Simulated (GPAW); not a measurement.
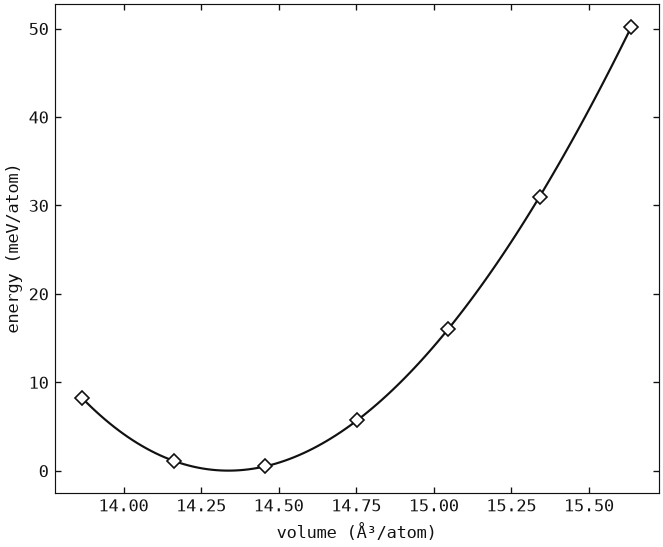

The plot gives the computed energy against volume.

How it was computed, with GPAW 26.7.0: PAW DFT in plane waves, on a grid or in atomic orbitals, collinear spins; energies at scaled volumes of the given cell, shape and fractions fixed, counted from the fit's minimum, third-order Birch-Murnaghan fit. Level: r2SCAN, collinear spin.

**For which of these solids was it computed?**
A. DyN, Fm-3m (No. 225)
B. TiCo₃, Pm-3m (No. 221)
C. SmS, Fm-3m (No. 225)

A, DyN: energy from 0.49 meV/atom to 50.24 meV/atom, V0 14.34 Å³/atom, B0 160 GPa. The others give: SmS, energy from 0.05 meV/atom to 24.20 meV/atom, V0 24.98 Å³/atom, B0 57.9 GPa; TiCo₃, energy from −0.05 meV/atom to 52.46 meV/atom, V0 11.61 Å³/atom, B0 204 GPa.

For DyN, limits of the calculation: compensation charges of f shells cut short; the fit and the printed pressures may not fully agree, or the minimum may lie near the end of the range; may lie on a higher state.

For SmS, limits of the calculation: compensation charges of f shells cut short; the fit and the printed pressures may not fully agree, or the minimum may lie near the end of the range; may lie on a higher state.

For TiCo₃, limits of the calculation: the fit and the printed pressures may not fully agree, or the minimum may lie near the end of the range.

Run times: 3 timed runs behind this (r2SCAN equation of state; inputs of 2 to 4 atoms) took 9.8 to 52 min of wall time each, on one thread of various AMD EPYC, Arm Neoverse and Intel Xeon processors. The hosts were shared with other jobs.
